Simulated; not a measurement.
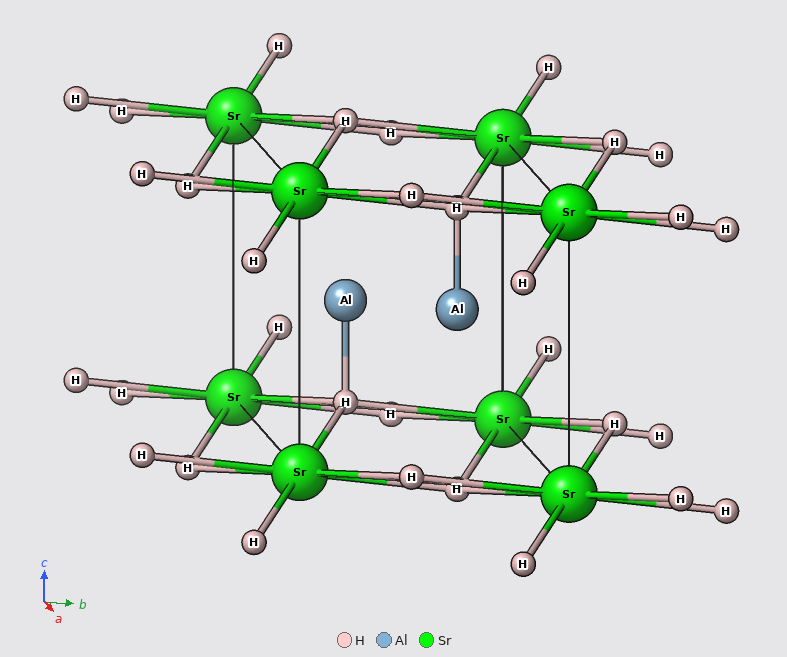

The figure gives a ball-and-stick picture of the atoms, viewed slightly off an axis. The edges of the simulation cell are marked. Some neighbours outside the box are added.

```xyz
5
Lattice="2.2936 3.9726 0.0000 -2.2936 3.9726 0.0000 0.0000 0.0000 4.7859" Properties=species:S:1:pos:R:3 pbc="T T T"
H    -0.0002    2.6485    0.4671
H     0.0002    5.2966    4.3188
Al   -0.0002    2.6485    2.1963
Al    0.0002    5.2966    2.5897
Sr    0.0000    0.0000    0.0000
```

Theory: DFT, PAW plane waves, PBE. Numerical settings: 420 eV cutoff, a 9×9×7 k-point grid, Fermi-Dirac smearing of 0.1 eV, no spin polarisation.

Question: State the Bader charges by element.

Answer: Sr +1.42 e; Al +0.09 e; H -0.80 e.

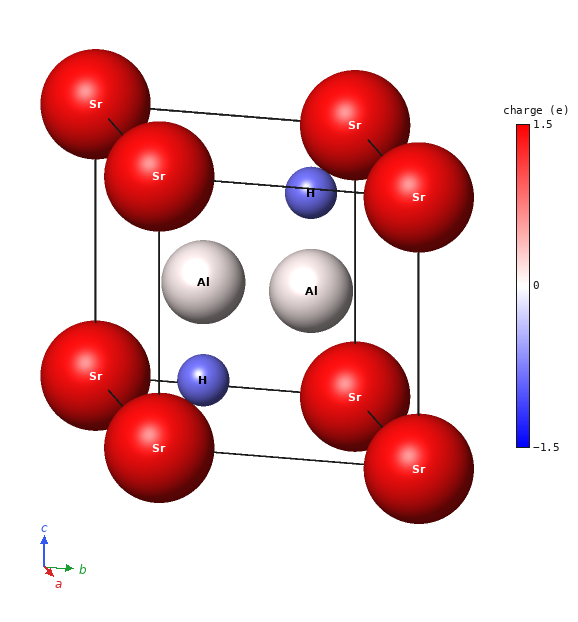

The atoms coloured by those charges.

The structure is a structure as deposited in the Crystallography Open Database, scaled to 104.2 % of the listed volume; no relaxation was done. A calculation with the program used it as input.

The run behind this (5 atoms in its input) took 75 s of wall time on one thread (processor not recorded). The program was a development build.
